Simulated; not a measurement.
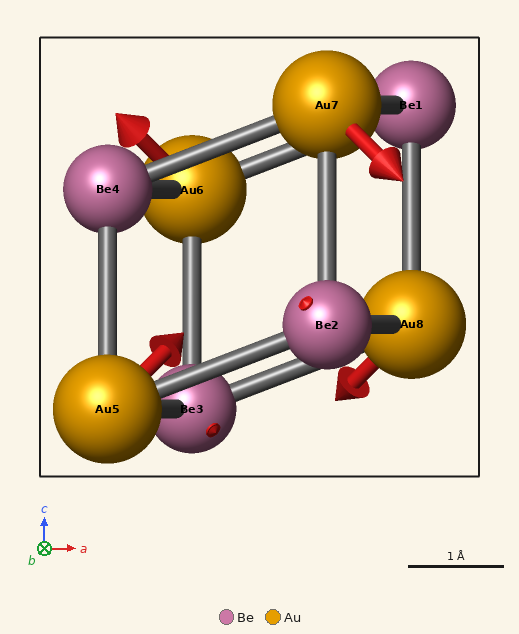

The lowest optical mode of solid BeAu, space group P2₁3 (No. 198), at the zone centre. The red arrows give the relative displacements of the atoms. Style: ball-and-stick. Shown: the cell of the calculation, along the b axis.

All numbers below come from DFT LDA, scalar-relativistic, plane waves, PAW. Set-up: plane-wave cutoff 420 eV; k-point mesh 8 × 8 × 8; occupations fermi dirac; smearing width 0.15 eV; no spin polarisation.

The frequencies depend somewhat on the k-mesh and the smearing.

> Is this crystal at a minimum with respect to the drawn distortion?

Yes: this softest mode has a real frequency, and so have all others here. That speaks for this wave vector alone: the rest of the zone isn't judged here. This is the A mode at 71 cm⁻¹, the lowest optical level, Raman-active by symmetry. Atoms of one kind move against one another, with no net shift of any sublattice.

Run time: the LDA phonon run behind this took 7.1 min (wall time) on 2 threads of Intel Xeon at 2.5 GHz (Skylake/Cascade Lake), with a peak memory of 3.5 GiB. The host was shared, and the program was a development build.
